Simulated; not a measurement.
Density-of-states calculation, with input and output: WSeS (part 2 of 2)

WSeS (P3m1, 6 atoms in the cell); DFT PBE, spin-orbit coupling, plane waves, PAW; cutoff 420 eV, 10×10×2 k-mesh, Gaussian smearing of 0.05 eV. The structure derives from a Materials Project entry.

### Output, continued
```
--- Stress (GPa, compression-positive) ---
       -0.017445      -0.000000      -0.000000
       -0.000000      -0.017445       0.000000
       -0.000000       0.000000       0.016365
  P = ⅓ Tr σ = -0.0062 GPa (-0.062 kbar)
--- Band table (eV; the first three rows and the last of 44) ---
  k-point 0: bands = ["-70.3364", "-70.3364", "-69.4652", "-69.4652", "-43.7508", "-43.7508", "-43.7504", "-43.7504", "-43.7235", "-43.7235", "-43.7228", "-43.7228", "-42.8648", "-42.8648", "-42.8632", "-42.8632", "-42.8407", "-42.8407", "-42.8398", "-42.8398", "-42.8276", "-42.8276", "-42.8271", "-42.8271", "-41.7411", "-41.7411", "-40.8803", "-40.8803", "-31.9840", "-31.9840", "-31.8921", "-31.8921", "-31.1677", "-31.1677", "-31.0140", "-31.0140", "-11.0081", "-11.0081", "-10.5766", "-10.5766", "-9.3803", "-9.3803", "-9.3582", "-9.3582", "-2.5582", "-2.5582", "-2.0333", "-2.0333", "0.4458", "0.4458", "0.6941", "0.6941", "1.5682", "1.5682", "1.6768", "1.6768", "1.8842", "1.8842", "1.9142", "1.9142", "1.9798", "1.9798", "2.2913", "2.2913", "3.0049", "3.0049", "3.4519", "3.4519", "3.6994", "3.6994", "3.9311", "3.9311", "6.1983", "6.1983", "6.2528", "6.2528", "6.5537", "6.5537", "6.5842", "6.5842", "7.2143", "7.2143", "7.4556", "7.4556", "7.4704", "7.4704", "7.6936", "7.6936"]
  k-point 1: bands = ["-70.3364", "-70.3364", "-69.4652", "-69.4652", "-43.7508", "-43.7508", "-43.7504", "-43.7504", "-43.7235", "-43.7235", "-43.7228", "-43.7228", "-42.8648", "-42.8648", "-42.8632", "-42.8632", "-42.8407", "-42.8407", "-42.8398", "-42.8398", "-42.8276", "-42.8276", "-42.8271", "-42.8271", "-41.7411", "-41.7411", "-40.8804", "-40.8804", "-31.9840", "-31.9840", "-31.8921", "-31.8921", "-31.1678", "-31.1678", "-31.0140", "-31.0140", "-11.0081", "-11.0081", "-10.5766", "-10.5766", "-9.3803", "-9.3803", "-9.3582", "-9.3582", "-2.5582", "-2.5582", "-2.0333", "-2.0333", "0.4458", "0.4458", "0.6941", "0.6941", "1.5682", "1.5682", "1.6768", "1.6768", "1.8842", "1.8842", "1.9142", "1.9142", "1.9798", "1.9798", "2.2913", "2.2913", "3.0049", "3.0049", "3.4519", "3.4519", "3.6995", "3.6995", "3.9311", "3.9311", "6.1983", "6.1983", "6.2528", "6.2528", "6.5537", "6.5537", "6.5841", "6.5841", "7.2143", "7.2143", "7.4556", "7.4556", "7.4704", "7.4704", "7.6936", "7.6936"]
  k-point 2: bands = ["-70.3352", "-70.3352", "-69.4641", "-69.4640", "-43.7506", "-43.7506", "-43.7503", "-43.7503", "-43.7234", "-43.7234", "-43.7228", "-43.7228", "-42.8645", "-42.8645", "-42.8631", "-42.8630", "-42.8409", "-42.8409", "-42.8399", "-42.8399", "-42.8278", "-42.8275", "-42.8271", "-42.8267", "-41.7459", "-41.7459", "-40.8846", "-40.8846", "-31.9874", "-31.9874", "-31.9123", "-31.9123", "-31.1703", "-31.1703", "-31.0341", "-31.0341", "-10.8587", "-10.8586", "-10.4204", "-10.4204", "-9.3163", "-9.3163", "-9.2870", "-9.2870", "-2.3807", "-2.3807", "-1.8319", "-1.8318", "0.1600", "0.1601", "0.7348", "0.7348", "0.9993", "1.0022", "1.5294", "1.5432", "1.5654", "1.5732", "1.6775", "1.6782", "2.1881", "2.1927", "2.2852", "2.2876", "2.8867", "2.8890", "3.2644", "3.2660", "3.5959", "3.6115", "3.8367", "3.8504", "6.0378", "6.0410", "6.2501", "6.2520", "6.4041", "6.4047", "6.6430", "6.6432", "6.8559", "6.8705", "7.0564", "7.0666", "7.3153", "7.3157", "7.7072", "7.7079"]
  k-point 43: bands = ["-70.3227", "-70.3227", "-69.4516", "-69.4516", "-43.7496", "-43.7488", "-43.7484", "-43.7483", "-43.7235", "-43.7229", "-43.7225", "-43.7218", "-42.8624", "-42.8603", "-42.8603", "-42.8601", "-42.8480", "-42.8411", "-42.8404", "-42.8402", "-42.8289", "-42.8265", "-42.8256", "-42.8250", "-41.8001", "-41.7928", "-40.9352", "-40.9248", "-32.1522", "-32.1138", "-32.0154", "-32.0034", "-31.2692", "-31.2376", "-31.1882", "-31.1803", "-8.9723", "-8.7860", "-8.6262", "-8.6121", "-8.2607", "-8.1301", "-8.1173", "-8.1171", "-1.9595", "-1.9073", "-1.8418", "-1.7784", "-1.2385", "-1.1339", "-1.1316", "-1.0426", "-0.7599", "-0.5689", "-0.2636", "-0.2260", "0.0112", "0.1449", "0.3637", "0.4187", "0.5521", "0.5992", "0.7691", "0.9787", "1.4025", "1.4573", "1.8652", "1.9062", "3.1701", "3.5672", "3.9918", "4.3961", "5.2302", "5.3096", "6.1929", "6.2851", "6.8345", "6.9599", "7.0695", "7.0936", "7.3138", "7.5009", "7.5777", "7.9684", "8.5573", "8.8007", "9.2158", "9.4369"]
--- Löwdin populations: 6 sites ---
  site symbol       q [e]
     0      S      6.1357
     1      S      6.1367
     2     Se     16.0854
     3     Se     16.0859
     4      W     13.4867
     5      W     13.6129
  spilling = 0.006343 (of n_electrons = 72.000000)
```

### File populations.tsv
```
# site	symbol	l	j	q
# orbitals = lowdin
# n_electrons = 72.000000
# spilling = 0.006343
0	S	0_3S	0.5	1.788580
0	S	1_3P	0.5	1.463455
0	S	1_3P	1.5	2.883695
1	S	0_3S	0.5	1.788718
1	S	1_3P	0.5	1.463711
1	S	1_3P	1.5	2.884227
2	Se	0_4S	0.5	1.829996
2	Se	1_4P	0.5	1.458672
2	Se	1_4P	1.5	2.796951
2	Se	2_3D	1.5	3.999915
2	Se	2_3D	2.5	5.999898
3	Se	0_4S	0.5	1.830103
3	Se	1_4P	0.5	1.458778
3	Se	1_4P	1.5	2.797250
3	Se	2_3D	1.5	3.999915
3	Se	2_3D	2.5	5.999898
4	W	0_5S	0.5	1.979466
4	W	0_6S	0.5	0.605404
4	W	1_5P	0.5	1.998896
4	W	1_5P	1.5	3.996732
4	W	2_5D	1.5	2.094697
4	W	2_5D	2.5	2.811479
5	W	0_5S	0.5	1.979062
5	W	0_6S	0.5	0.606423
5	W	1_5P	0.5	1.999157
5	W	1_5P	1.5	3.997518
5	W	2_5D	1.5	2.158624
5	W	2_5D	2.5	2.872091
```

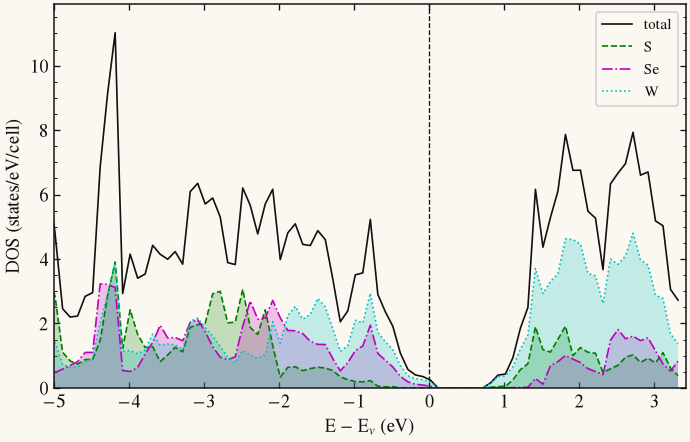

Fig. 1: Density of states (projected on Löwdin-orthogonalised atomic shells), with energies from the valence-band top. There is a gap of 0.83 eV on the k-point mesh.

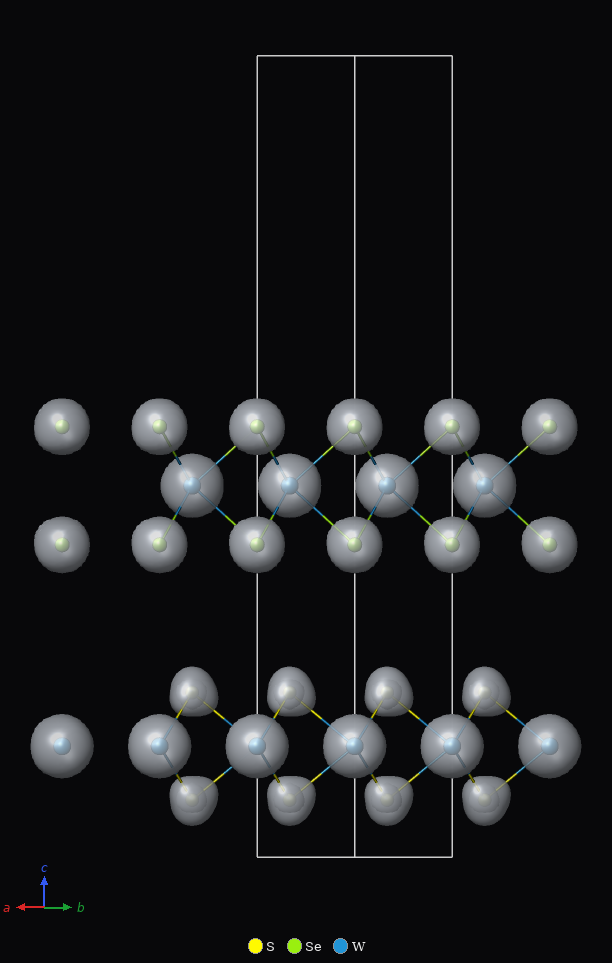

Fig. 2: Isosurface of the valence pseudo-density at 1 e/Å³ (grey), seen along [110]. Sticks mark near contacts. The outline is the cell set on symmetry axes. At this value the density breaks into separate islands; it holds about 60 % of the electrons treated as valence (semicore included). It is pinched off along the W–S (2.43 Å) and W–Se (2.54 Å) contacts. On the grid the lowest density along these lines, outside the cores, is 0.6 e/Å³ (W–S, 2.43 Å) and 0.55 e/Å³ (W–Se, 2.54 Å). In a PAW calculation such maps are meaningful between the atoms, not at the nuclei.

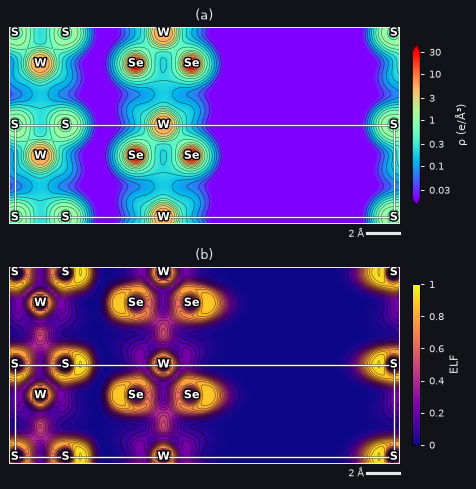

Fig. 3: (a) valence charge density (pseudo); (b) ELF on the (110) plane of the conventional cell. The section cuts through S, Se and W sites. W–S (2.43 Å): the density is about 0.6 e/Å³ at the midpoint; the ELF is about 0.50 at the midpoint. W–Se (2.54 Å): the density is about 0.55 e/Å³ at the midpoint; the ELF is about 0.55 at the midpoint. The density dies away to nearly zero in the voids. The strong features right at W lie inside the PAW spheres (semicore, d or f shells) and say nothing about bonding.

This output came from the following input.

### Input file
```yaml
crystal:
  lattice:
    - [3.2511407295, 0.0, 0.0]
    - [-1.6255703648, 2.815570463, 0.0]
    - [0.0, 0.0, 23.1327153052]
  atoms:
    - { symbol: S, position: [0.3333333333, 0.6666666667, 0.0713768428] }
    - { symbol: S, position: [0.3333333333, 0.6666666667, 0.2053336582] }
    - { symbol: Se, position: [0.0, 0.0, 0.5371934984] }
    - { symbol: Se, position: [0.0, 0.0, 0.3898324108] }
    - { symbol: W, position: [0.0, 0.0, 0.1383519916], spin: 2.0, spin_axis: [0.0, 0.0, 1.0] }
    - { symbol: W, position: [0.3333333333, 0.6666666667, 0.4635155882], spin: 2.0, spin_axis: [0.0, 0.0, 1.0] }
basis:
  ecutwfc: 420
  ecutrho_ratio: 4
kpoints:
  mp_grid: { grid: [10, 10, 2] }
hamiltonian:
  xc: pbe
scf:
  occupations: { method: gaussian, width: 0.05 }
output:
  forces: true
  stress: true
  eigenvalues: true
  populations: true
  dos: { projected: true, de: 0.02 }
  write_density: true
  write_potential: true
  elf: true
  volumetric_format: npy
magnetization:
  noncollinear: true
  spin_orbit: true
```

Launch command:
```bash
dft run input.yaml --threads 4 --pin off --max-ram 7168MiB --backend cpu --events-out ev --progress --plain --runs-dir out
```

### Summary

- outcome: converged
- space group (tolerance 0.01 Å): P3m1 (156)
- electrons treated: 72
- free energy: −33565.5598 eV
- Fermi energy: 4.813 eV
- gap on the k-point mesh: 0.83 eV
- net moment of the cell: 0.00 μB
- integrated absolute moment: 0.00 μB
- pressure: −0.01 GPa
- largest force (length of the vector): 0.008 eV/Å
- hardware: 4 threads of Intel Xeon @ 2.50GHz (Skylake/Cascade Lake), 32 GiB of memory available, shared host
- wall time: 2.1 min (CPU time 8.2 min)
- peak memory: 2.5 GiB

### Remarks

Warnings of the run: some starting moments were not kept; the SCF threshold is looser than advised for the printed stress; the exchange-correlation potential is rough where the density is thin.
